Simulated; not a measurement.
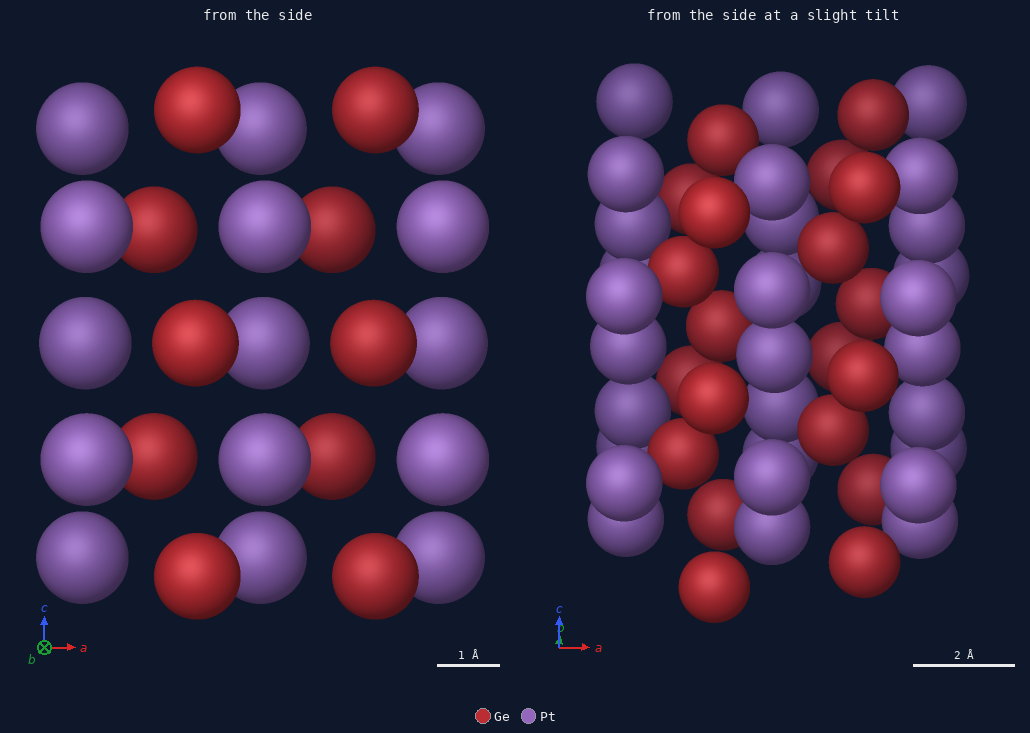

A spheres-only picture of a periodic slab, seen from the side and from the side at a slight tilt. The surface normal points up in side views; the vacuum is left out. 1×2 cells are drawn in the plane, with atoms at the edges repeated.

The cell holds 10 Ge, 10 Pt. The slab was cut from bulk GePt (Pnma).

**What is the thickness of the slab?**

About 8 Å from the lowest to the highest atom.

**State the number of planes and their content from above.**

Five planes: GePt / GePt / GePt / GePt / GePt.

**Which lattice plane is parallel to the surface?**

(0 1 0).

Level of theory: DFT PBE, scalar-relativistic, plane waves, PAW. Settings were E_cut = 420 eV, a 6×6×1 k-point grid, Gaussian smearing of 0.1 eV, no spin polarisation.

**Estimate the work function for the two faces.**

4.84 eV on both faces.

It derives from a structure as deposited in the Crystallography Open Database, from which, or from its relaxed cell, a slab was cut. The atoms were relaxed in a fixed cell with DFT PBE, scalar-relativistic, plane waves, PAW.

Run time: the PBE relaxation behind this (20 atoms in its input) took 4.6 min of wall time on 8 threads of Arm Neoverse V2, with a peak memory of 6 GiB. Command: `dft run input.yaml --threads 8 --pin off --max-ram 15360MiB --backend cpu --events-out ev --progress --plain --runs-dir out`. The host was shared, so the time is rough. The program was a development build.
